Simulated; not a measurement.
System HgI2 (space group P4_2/nmc, No. 137); source of the atomic positions: the geometry relaxed with DFT PBE+D3(BJ), scalar-relativistic, plane waves, PAW.

```
Hg I
1.0
     4.41217    0.00000    0.00000
     0.00000    4.41217    0.00000
     0.00000    0.00000   12.37837
Hg I
2 4
Cartesian
  0.0000 0.0000 6.1892
  2.2061 2.2061 0.0000
  2.2061 0.0000 1.7818
  2.2061 0.0000 7.9710
  0.0000 2.2061 4.4073
  0.0000 2.2061 10.5965
```

Describe how the polyhedra about Hg are linked (bonds: Hg–I below 3.2 Å).

Hg: HgI4 tetrahedron, sharing corners with four neighbours.

They form layers of corner-sharing tetrahedra parallel to (001).

Centre to centre across a shared corner: 4.41 Å.

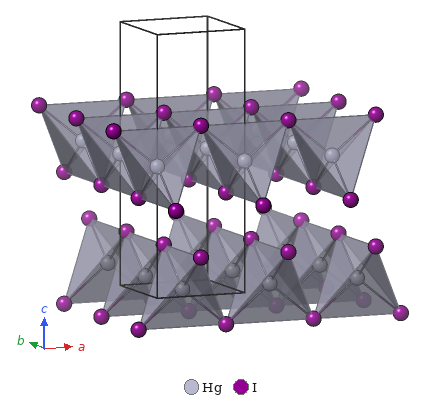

Polyhedra are drawn about Hg (bonds: Hg–I below 3.2 Å); other atoms are plain spheres.

The PBE+D3(BJ) cell relaxation behind this (6 atoms in its input) took 66 s of wall time on one thread of Intel Xeon Platinum 8259CL (Skylake/Cascade Lake), with a peak memory of 0.8 GiB. The host was shared with other jobs. The program was a development build.
